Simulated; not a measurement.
**CaCu$_{4}$As$_{2}$: densities and their changes**

Space group R-3m; the calculation finds a residual pressure of about 3 GPa at this fixed cell. The cell comes from a database of computed structures, not from a measurement.

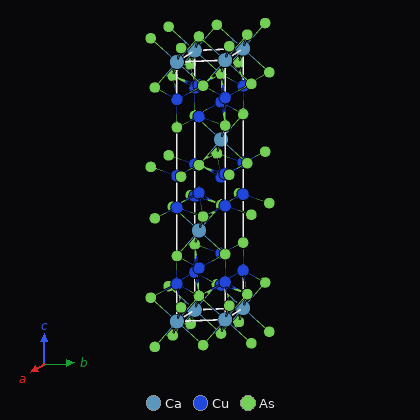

The conventional cell.

The calculation's input:

```
crystal:
  lattice:
    - [-2.0597807277, 3.5676448728, 0.0]
    - [-4.1195614554, 0.0, 0.0]
    - [-2.0597807277, 1.1892149576, 7.5534594919]
  atoms:
    - { symbol: Ca, position: [0.0, 0.0, 0.0] }
    - { symbol: Cu, position: [0.85545943, 0.85545943, 0.43362171] }
    - { symbol: Cu, position: [0.4386602, 0.4386602, 0.6840194] }
    - { symbol: Cu, position: [0.14454057, 0.14454057, 0.56637829] }
    - { symbol: Cu, position: [0.5613398, 0.5613398, 0.3159806] }
    - { symbol: As, position: [0.7478296, 0.7478296, 0.7565112] }
    - { symbol: As, position: [0.2521704, 0.2521704, 0.2434888] }
basis:
  ecutwfc: 420
  fft_grid_basis: typed
kpoints:
  mp_grid: { grid: [9, 9, 10] }
hamiltonian:
  xc: pbe
  pseudopotentials: { kind: paw }
scf:
  occupations: { method: gaussian, width: 0.05 }
output:
  forces: true
  stress: true
  eigenvalues: true
  bader: true
  write_density: true
  volumetric_format: npy
  elf: true
```

Command:

```sh
dft run input.yaml --threads 2 --pin off --max-ram 4096MiB --backend cpu --events-out ev --progress --plain --runs-dir out
```

The picture shows the conventional cell (a = 4.12 Å, b = 4.12 Å, c = 22.66 Å, α = 90.00°, β = 90.00°, γ = 120.00°).

Theory: DFT PBE, scalar-relativistic, plane waves, PAW.

Core electrons are frozen (PAW), so the maps are meaningful between the atoms, not at the nuclei.

## 1. Bonding charge

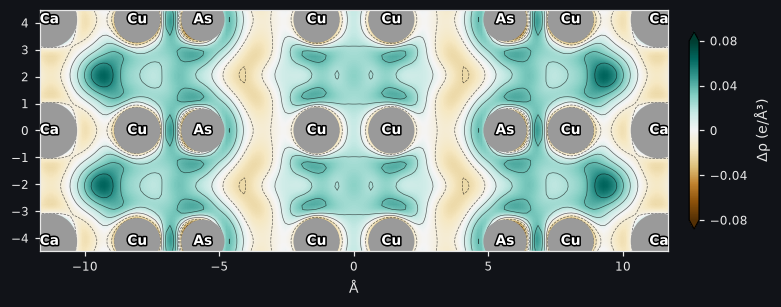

Bonding charge density, ρ(crystal) − Σ ρ(neutral atoms): a map on the (11̄0) plane of the conventional cell, with grey discs over the atomic cores. Cores are masked to 1.0 Å (Ca), 0.9 Å (Cu) and 0.8 Å (As).

**Describe the bonding charge.**

As–Cu (2.44 Å): Δρ is +0.05 e/Å³ at the midpoint. Cu–Cu (2.54 Å): Δρ is +0.03 e/Å³ at the midpoint (this contact isn't in the plane drawn). As–Ca (3.01 Å): Δρ is +0.009 e/Å³ at the midpoint, so little or no bond charge builds up halfway (this contact isn't in the plane drawn). Ca–Cu (3.28 Å): Δρ is −0.011 e/Å³ at the midpoint. Over the whole cell, outside the masked cores, the largest gain, 0.07 e/Å³, lies 1.2 Å from an arsenic nucleus and 1.3 Å from a copper one, and the largest loss lies at the edge of the masked core of As. In all about 0.20 e an atom is rearranged against the free atoms. Bader charges: Ca +1.35, Cu +0.02 to +0.12 and As −0.82 e.

## 2. Taking out a sublattice

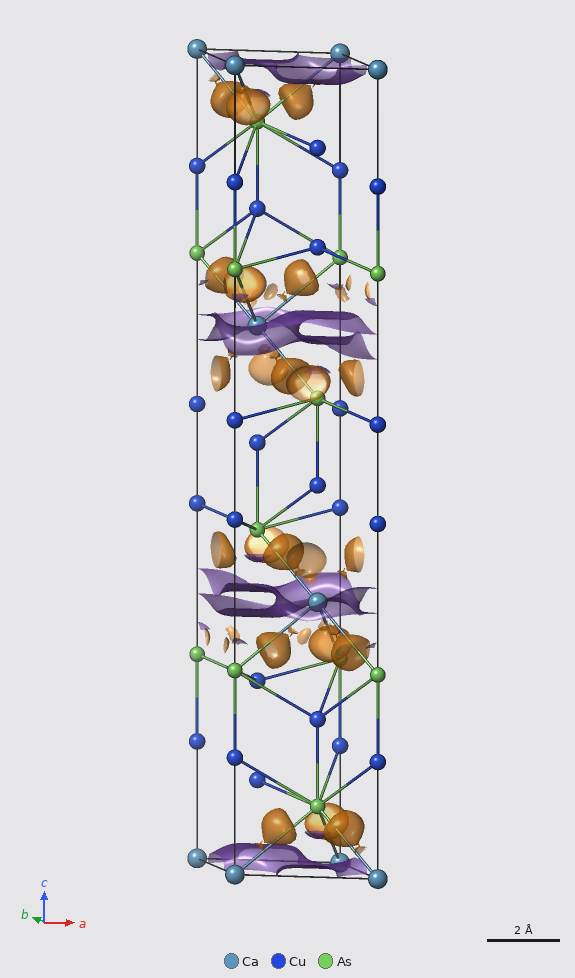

Density of the crystal less the densities of its Ca sublattice and of the rest (Cu and As), each computed alone with the atoms in place (the rest with spin, the Ca sublattice without): orange surfaces at +0.02 and purple ones at −0.02 e/Å³, in the conventional cell seen slightly off an axis (the regions close to the nuclei are left out). Cores are masked to 1.0 Å (Ca), 0.9 Å (Cu) and 0.8 Å (As).

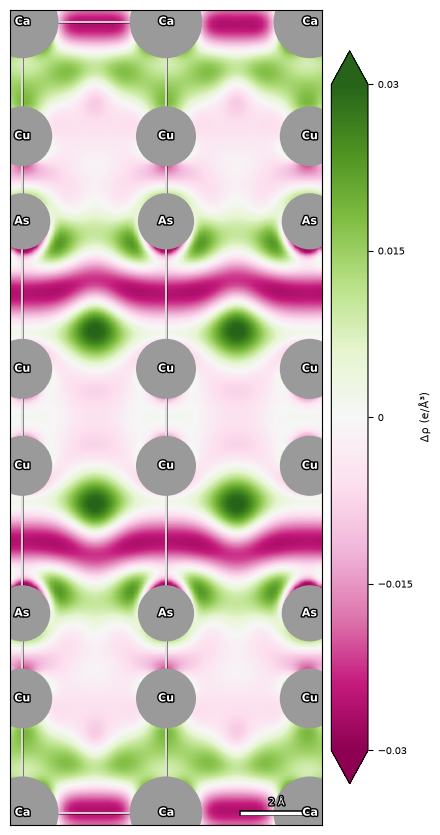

The same field as a map on the (100) plane of the conventional cell, with grey discs over the atomic cores.

**How does charge move when the Ca sublattice is put in?**

Over the whole cell, outside the masked cores, the largest gain, 0.03 e/Å³, lies 1.2 Å from an arsenic nucleus and 1.9 Å from a calcium one, and the largest loss, 0.03 e/Å³, lies 1.6 Å from a calcium nucleus and 2.2 Å from an arsenic one.
About 0.5 e is rearranged for each Ca atom.
By Bader's partition Ca carries +1.35 e, so it gives electrons to the rest.

**How much energy binds the Ca sublattice to the rest, with both frozen?**

E(crystal) − E(Ca sublattice) − E(rest) is −3.9 eV for each Ca atom (negative: bound). The references are the frozen sublattices, not the elements, so this isn't a formation energy. A moment in a sublattice run without spin would make it less negative.

## 3. Change of volume

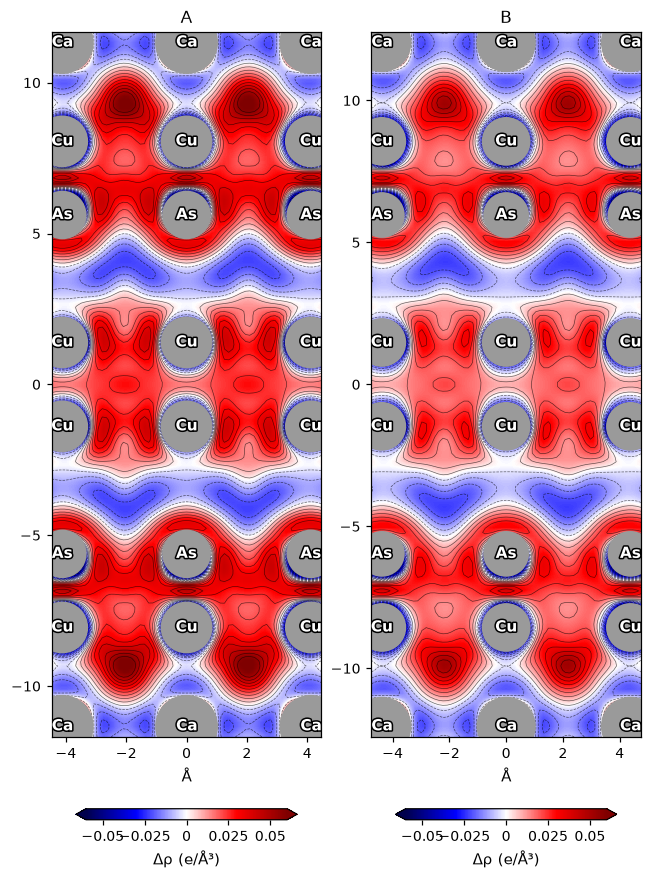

CaCu$_{4}$As$_{2}$: deformation density on the (100) plane of the conventional cell at two volumes, with the same fractional coordinates and one colour scale. Grey discs cover the cores.

**How do the two volumes compare, and how does the bonding charge respond?**

B is the larger cell: B has 120 % of the volume of A.
- From A to B, As–Cu goes from 2.44 to 2.59 Å, and Δρ at its midpoint from +0.05 to +0.04 e/Å³.
- The pressure is 2.9 GPa in A and −9.6 GPa in B.
- Bader charges in A: Ca +1.35, Cu +0.02 to +0.12 and As −0.82 e; in B: Ca +1.41, Cu +0.04 to +0.14 and As −0.89 e.
- The rearranged charge is 0.20 e an atom in A and 0.19 e in B.
- The scaled cell isn't relaxed: forces reach 0.5 eV/Å.

## 4. Putting it together

Charge passes from Ca (Pauling electronegativity 1.00, the largest loss an atom) to As (2.18, the largest gain), the direction that the scale predicts; the Bader charges fall short of whole formal charges, as they usually do. The two pressures give a mean stiffness −ΔP/Δln V of about 69 GPa over this range, with the atoms held at their fractional positions.

Run times: 3.1 min (base cell), 8.2 min (the rest), 13 s (sublattice Ca) and 3.3 min (scaled cell), on 2 threads of Arm Neoverse N1, on a shared host.
